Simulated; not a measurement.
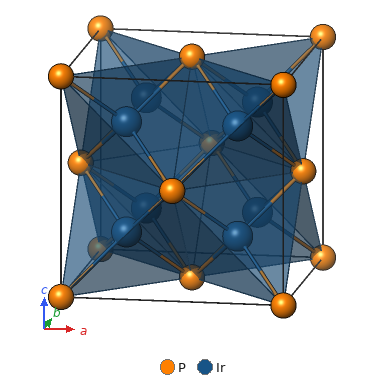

System: PIr₂, space group Fm-3m (No. 225). The picture shows the conventional cell.

The given structure:
```cif
data_structure
_symmetry_space_group_name_H-M 'P 1'
_symmetry_Int_Tables_number 1
_cell_length_a 3.9138
_cell_length_b 3.9138
_cell_length_c 3.9138
_cell_angle_alpha 60.000
_cell_angle_beta 60.000
_cell_angle_gamma 60.000
_cell_volume 42.39
loop_
_atom_site_label
_atom_site_type_symbol
_atom_site_fract_x
_atom_site_fract_y
_atom_site_fract_z
_atom_site_occupancy
P1 P 0.00000 0.00000 0.00000 1
Ir1 Ir 0.25000 0.25000 0.25000 1
Ir2 Ir 0.75000 0.75000 0.75000 1
```

Input of one of the runs behind the figure:
```
crystal:
  lattice:
    - [0.0, 2.7858283487, 2.7858283487]
    - [2.7858283487, 0.0, 2.7858283487]
    - [2.7858283487, 2.7858283487, 0.0]
  atoms:
    - { symbol: P, position: [0.0, 0.0, 0.0] }
    - { symbol: Ir, position: [0.25, 0.25, 0.25] }
    - { symbol: Ir, position: [0.75, 0.75, 0.75] }
kpoints:
  mp_grid: { grid: [11, 11, 11] }
scf:
  occupations: { method: fermi_dirac, width: 0.05 }
hamiltonian:
  xc: lda
  pseudopotentials: { kind: all_electron, datasets: crystal }
output:
  forces: true
  stress: true
  eigenvalues: true
  efg: { contact_densities: true }
```

Launched with:
```bash
dft run input.yaml --threads 1 --pin off --max-ram 4096MiB --backend cpu --events-out ev --progress --plain --runs-dir out
```

Method: periodic Kohn-Sham DFT of a crystal at fixed atoms, scaled to the stated factor times the given cell; pressure positive in compression. Level: LDA.

- method: all-electron PAW
- relativity: scalar
- k mesh: 11×11×11
- occupations: Fermi–Dirac
- smearing width: 0.05 eV
- nucleus: Gaussian

V(given) is 14.13 Å³/atom.

Predict the pressure against V/V(given). The V/V(given) takes the values 0.96, 0.99, 1.02, 1.06.

The pressure falls from 8.5 GPa at V/V(given) 0.96 to −19.6 GPa at 1.06, and changes sign near 0.98.

```tsv
V/V(given)	pressure (GPa)
0.96	8.5
0.99	-1.8
1.02	-10.3
1.06	-19.6
```

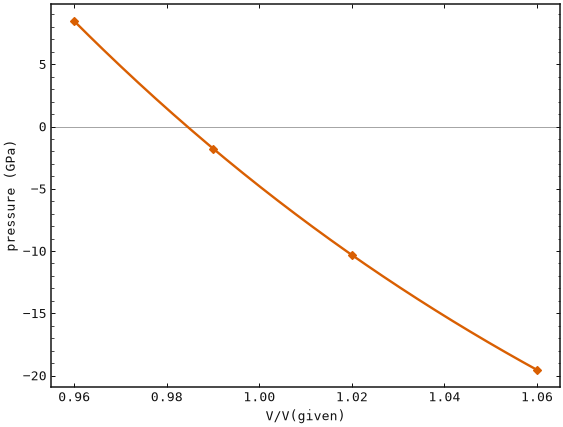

Limits of the calculation: no spin-orbit coupling on heavy atoms.

Timing: 4 timed runs behind this (inputs of 3 atoms) needed 8.8 to 10 s of wall time each, on one thread of Intel Xeon 6975P-C (Granite Rapids). The hosts were shared, so the times are rough. The program was a development build.
